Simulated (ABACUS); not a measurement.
**PtS₂: 7 runs along one coordinate**

System: PtS₂ (P-3m1, 3 atoms in the cell).
Method: Kohn-Sham DFT of a periodic cell, PBE, PseudoDojo NC SR 0.4.1 PBE standard, no spin polarisation (ABACUS 3.10.1).

The 7 runs differ only in the geometry, by an even scaling of the cell at fixed fractional positions. The structure derives from an entry of the Crystallography Open Database.

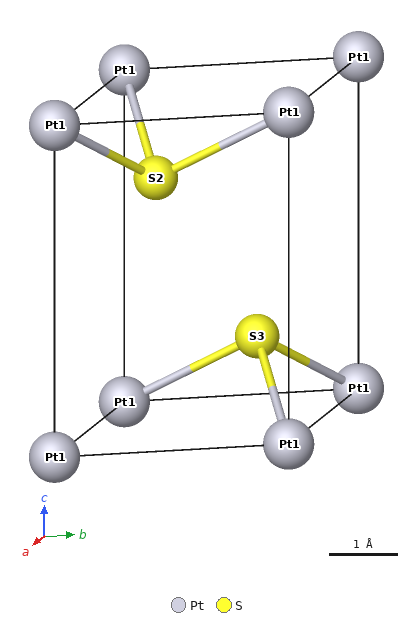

Figure 1. The structure of run 4 (ball-and-stick view of the cell of the calculation, seen slightly off an axis; atoms are numbered from 1 in the order of the input).

## Input file of run 4
```
INPUT_PARAMETERS
suffix              PtS2
calculation         scf
basis_type          lcao
pseudo_dir          ./
orbital_dir         ./
symmetry            1
dft_functional      pbe
ecutwfc             100
pseudo_rcut         10
nspin               1
nbands              19
ks_solver           genelpa
smearing_method     fd
smearing_sigma      0.00367493
scf_thr             1e-07
scf_nmax            100
mixing_type         broyden
mixing_beta         0.7
cal_force           1
cal_stress          1
out_mul             1
out_chg             1
out_pot             2
out_elf             1
```

## File STRU of run 4
```
ATOMIC_SPECIES
Pt 195.0840 Pt.upf
S 32.0600 S.upf

NUMERICAL_ORBITAL
Pt_confined-atom_7au_3s2p2d1f.orb
S_confined-atom_7au_2s2p1d.orb

LATTICE_CONSTANT
1.8897261246

LATTICE_VECTORS
3.5432000000 0.0000000000 0.0000000000
-1.7716000000 3.0685012107 0.0000000000
0.0000000000 0.0000000000 5.0388000000

ATOMIC_POSITIONS
Direct

Pt
0.0
1
0.0000000000 0.0000000000 0.0000000000 1 1 1

S
0.0
2
0.6666666667 0.3333333333 0.7730000000 1 1 1
0.3333333333 0.6666666667 0.2270000000 1 1 1
```

## File KPT of run 4
```
K_POINTS
0
Gamma
9 9 5 0 0 0
```

Command:
```bash
OMP_NUM_THREADS=1 mpirun -np 4 abacus > log
```

Lattice vectors (Å) and fractional positions of run 4:
```
   3.543200    0.000000    0.000000
  -1.771600    3.068501    0.000000
   0.000000    0.000000    5.038800
Pt  0.000000  0.000000  0.000000
S   0.666667  0.333333  0.773000
S   0.333333  0.666667  0.227000
```

Run 2 differs from it as follows:
```diff
-out_chg             1
-out_pot             2
-out_elf             1
-3.5432000000 0.0000000000 0.0000000000
--1.7716000000 3.0685012107 0.0000000000
-0.0000000000 0.0000000000 5.0388000000
+3.4953130487 0.0000000000 0.0000000000
+-1.7476565244 3.0270298944 0.0000000000
+0.0000000000 0.0000000000 4.9706997601
```

## Results, with one run withheld

| run | volume per atom (Å³) | free energy per atom, from the lowest run given (meV) | pressure (GPa) | gap on the mesh (eV) |
| --- | --- | --- | --- | --- |
| 1 | 17.165 | 203.90 | 27.38 | 1.08 |
| 2 | 17.531 | ? | ? | ? |
| 3 | 17.896 | 100.71 | 18.22 | 1.03 |
| 4 | 18.261 | 63.67 | 14.32 | 1.01 |
| 5 | 18.626 | 35.13 | 10.81 | 0.99 |
| 6 | 18.992 | 14.18 | 7.65 | 0.97 |
| 7 | 19.357 | 0.00 | 4.81 | 0.95 |

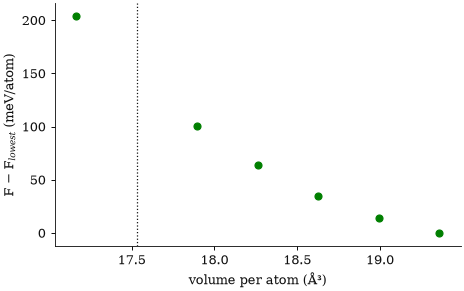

Figure 2. Free energy per atom of the runs given; the dotted line marks run 2.

Estimate the energy of run 2 from the others.

A cubic polynomial in V^(−2/3) (the Birch–Murnaghan form), fitted to the 6 runs given, misses them by at most 0.05 meV per atom. With x = V^(−2/3) − 0.14369 Å⁻², it reads F = 55.209 + 15952 x + 9.8847e+05 x² + 2.1503e+06 x³ (meV per atom). At run 2 it gives 147.01 meV per atom, and the run itself gives 147.09. The slope of the fit gives a pressure −dF/dV of 22.54 GPa there, and the run prints 22.56 GPa. The fit has no minimum inside this range. The gap on the mesh goes, without turning, from 1.08 eV in run 1 to 0.95 eV in run 7; run 2 has 1.06 eV. These are gaps of this functional on this mesh, which can miss the band edges; they aren't the measured gap.

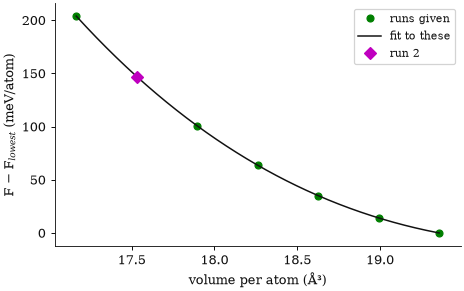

Figure 3. The fit and the withheld run.

## Some lines of the output (run 2)
```
[...]
 E_Fermi        0.8905677480         12.1167958274
 E_Fermi        0.9081945910         12.3566213308
 E_Fermi        0.9046394156         12.3082506878
 E_Fermi        0.9049832377         12.3129286272
 E_Fermi        0.9050203498         12.3134335638
 E_Fermi        0.9050760541         12.3141914597
 E_Fermi        0.9050735930         12.3141579746
 E_Fermi        0.9050744740         12.3141699605
 E_KS(sigma->0) -305.3473578711      -4154.4639362926
 E_Fermi        0.9050744847         12.3141701067
 final etot is -4154.4639376 eV
 EFERMI = 12.314170107 eV
 TOTAL-PRESSURE: 225.566226 KBAR
 !FINAL_ETOT_IS -4154.4639376036939211 eV
```

Notes: Points of doubt noted for this run: home made orbitals. Spin–orbit coupling is left out, which matters for Pt.

Wall times with 3 atoms in the input: PBE equation of state (6 runs), 6 to 6.7 s each; PBE single point, 7.1 s. They ran on 4 MPI ranks of AMD EPYC 7B13 (Zen 3). This isn't a like-for-like benchmark. The hosts were shared with other jobs, which can slow a run.
